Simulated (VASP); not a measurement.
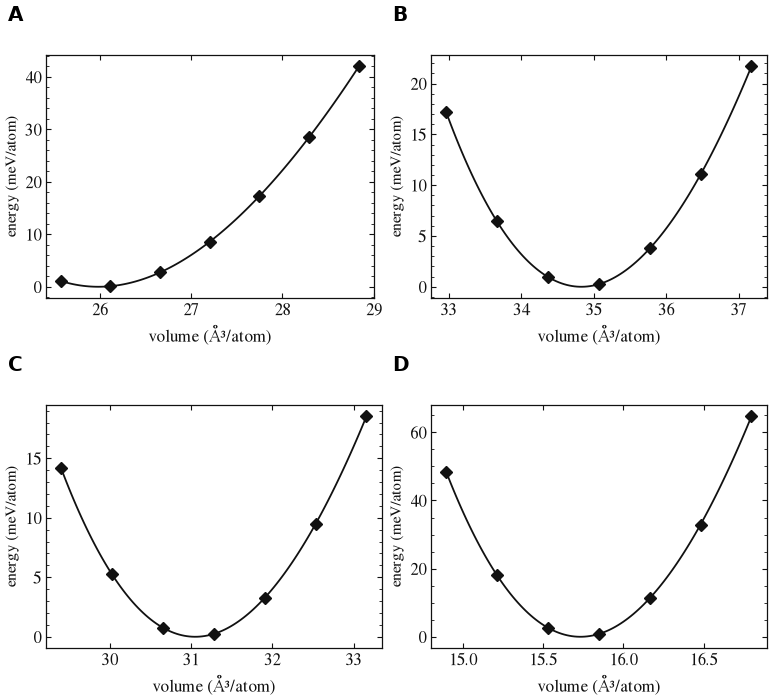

Each panel shows the energy against volume for one of these solids: Bi, R-3m (No. 166); Sn, Im-3m (No. 229); SnTe, Fm-3m (No. 225); W, Im-3m (No. 229).

Computed with VASP 6.6.1: plane-wave DFT, no spin polarisation; energies at scaled volumes of the given cell, shape and fractions fixed, counted from the fit's minimum, third-order Birch-Murnaghan fit. Level: PBEsol.

Which panel belongs to which solid?

Answer. A is Sn (energy from 0.09 meV/atom to 42.02 meV/atom, V0 25.98 Å³/atom, B0 52.6 GPa); B is Bi (energy from 0.26 meV/atom to 21.69 meV/atom, V0 34.83 Å³/atom, B0 49.8 GPa); C is SnTe (energy from 0.25 meV/atom to 18.52 meV/atom, V0 31.05 Å³/atom, B0 46.9 GPa); D is W (energy from 0.83 meV/atom to 64.68 meV/atom, V0 15.73 Å³/atom, B0 320 GPa).

For Bi, limits of the calculation: spin-orbit coupling left out, heavy elements; the atomic fractions, and in a volume scan the shape, are frozen while scaling, which makes layered, chain and framework solids too stiff.

Wall times: PBEsol single point (4 runs), 11 to 34 s each; PBEsol equation of state (26 runs), 9.1 s to 4 min each. They ran on one MPI rank of various AMD EPYC and Intel Xeon processors. Launch command: `mpirun -np 1 vasp_std > vasp.out`. Each time covers all that its run computed. The hosts were shared with other jobs, which can slow a run.
